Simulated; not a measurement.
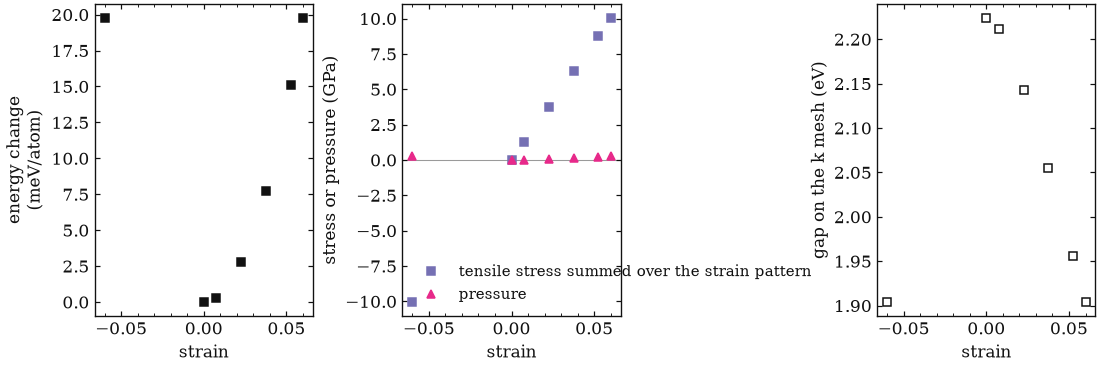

Plotted: energy change, tensile stress summed over the strain pattern, pressure and gap on the k mesh against strain for SiC, space group P6_3mc (No. 186).

Starting cell:
```
CELL_PARAMETERS angstrom
3.09412 0.00000 0.00000
-1.54706 2.67959 0.00000
0.00000 0.00000 10.12934
ATOMIC_POSITIONS crystal
Si 0.66667 0.33333 0.93784
Si 0.33333 0.66667 0.43784
Si 0.00000 0.00000 0.68790
Si 0.00000 0.00000 0.18790
C 0.66667 0.33333 0.74981
C 0.33333 0.66667 0.24981
C 0.00000 0.00000 0.50045
C 0.00000 0.00000 0.00045
```

How it was computed, with an electronic-structure code: homogeneous strain of a crystal along one Voigt pattern with engineering shear, fractional coordinates fixed, by plane-wave density functional theory with PAW datasets, free energies less that of the undisturbed cell, pressure positive in compression; scalar-relativistic. Level: PBE, no spin polarisation.

- wave cutoff: 420 eV
- k mesh: 12×12×4
- occupations: Gaussian
- smearing width: 0.05 eV
- k shift: (0, 0, 0) (mesh steps)
- start: relaxed
- strain pattern: (0, 0, 0, 1, 0, 0) (xx yy zz yz xz xy with engineering shear)

The points at strain −0.045, −0.015, 0.03 and 0.06 follow from computed ones by symmetry.

The points at strain −0.0450, −0.0300, −0.0150, 0.0150, 0.0300 and 0.0450 are left out of the plot. What values does the calculation give there?

```csv
strain,energy change (meV/atom),tensile stress summed over the strain pattern (GPa),pressure (GPa),gap on the k mesh (eV)
-0.0450,11.12,-7.5,0.174,2.007
-0.0300,4.94,-5.0,0.078,2.101
-0.0150,1.23,-2.5,0.020,2.181
0.0150,1.23,2.5,0.020,2.181
0.0300,4.94,5.0,0.078,2.101
0.0450,11.12,7.5,0.174,2.007
```

Run times: 9 of the runs behind this (PBE single point; inputs of 8 atoms) took 3.1 to 6.7 s of wall time each (median 6.3 s), on 2 threads of Intel Xeon 6975P-C (Granite Rapids). Launch command: `dft run input.yaml --threads 2 --pin off --max-ram 5120MiB --backend cpu --events-out ev --progress --plain --runs-dir out`. The hosts were shared with other jobs. The program was a development build.
